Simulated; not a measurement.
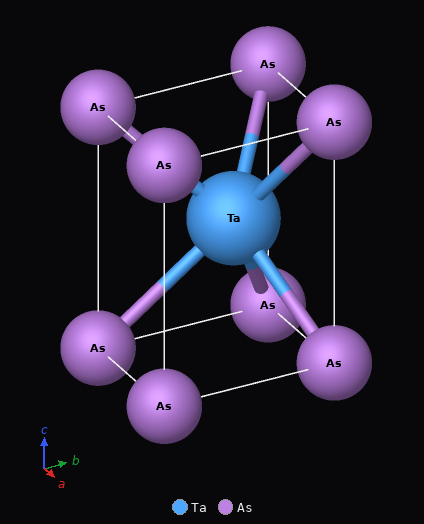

Shown here is a ball-and-stick view of the crystal, taken slightly off an axis. The wireframe shows the conventional unit cell.

Cell dimensions are a = 3.415 Å, b = 3.415 Å, c = 3.482 Å, α = 90.00°, β = 90.00°, γ = 120.00°.

Count the atoms and give the formula.

Answer. TaAs. The cell holds 1 Ta, 1 As, counting shared atoms by their share.

State the space group and its number.

Answer. P-6m2 (No. 187), with Ta on 1d and As on 1a.

Name the structure type.

Answer. Tungsten carbide (WC) type.

What does the coordination shell of Ta look like?

Answer. Each Ta has six As in a trigonal prismatic arrangement at about 2.6 Å. Not all metal-metal contacts are counted.

Is the bonded network molecular, chain-like, layered or three-dimensional?

Answer. The bonds build a three-dimensional framework.

Starting structure: a structure as deposited in the Crystallography Open Database, with elements exchanged, so it need not be a known form of the compound. What is shown is the relaxed result from DFT PBE, scalar-relativistic, plane waves, PAW.

Run time: the PBE cell relaxation behind this (2 atoms in its input) took 15 s on one thread of Intel Xeon 6975P-C (Granite Rapids), with a peak memory of 0.43 GiB. Command: `dft run input.yaml --threads 1 --pin off --max-ram 2560MiB --backend cpu --events-out ev --progress --plain --runs-dir out`. The host was shared, and the program was a development build.
